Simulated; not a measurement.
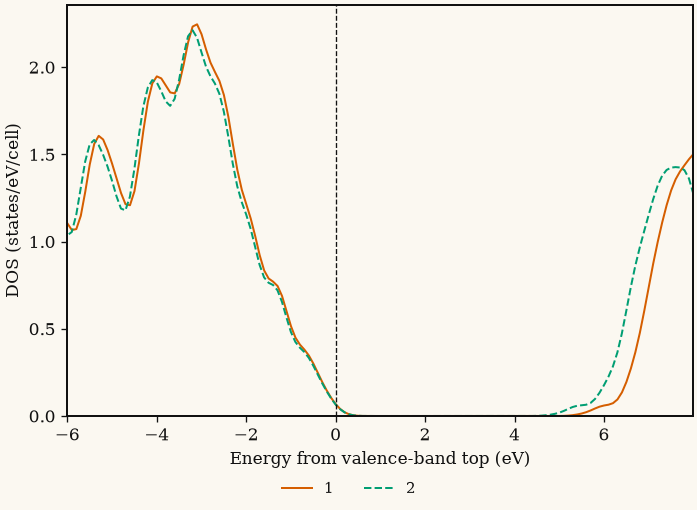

Total densities of states of wurtzite BN, space group P6_3mc, 4 atoms in the cell (a = 2.554 Å, c = 4.227 Å (hexagonal axes)), by two methods on the same cell. The DOS curves are built from the levels of the k mesh with Gaussians 0.55 eV wide, which also blur the band edges; ripples of that width can come from the mesh. Each is counted from its own valence-band top.

Which curve is which? The methods: BLYP, LDA.

1 is BLYP; 2 is LDA. BLYP gives a gap of 5.59 eV and LDA gives a gap of 4.99 eV.

Settings. BLYP: built-in PAW, no spin polarisation, no spin-orbit coupling, 12×12×6 k mesh, 420 eV cutoff, Fermi-Dirac smearing of 0.05 eV. LDA: built-in PAW, no spin polarisation, no spin-orbit coupling, 12×12×6 k mesh, 420 eV cutoff, Fermi-Dirac smearing of 0.05 eV.

Gaps are the smallest over all k points computed. The cell is at 7 GPa in BLYP and −14 GPa in LDA. The PAW data sets were made with another functional. LDA, GGA and most meta-GGA functionals understate gaps. The usual form of BN is layered hexagonal.

Wall-clock times with 4 atoms in the input: LDA band structure, 3.2 s; BLYP band structure, 3.4 s. They ran on one thread of Intel Xeon at 2.3 GHz. This isn't a like-for-like benchmark. The hosts were shared, so the times are rough. The program was a development build.
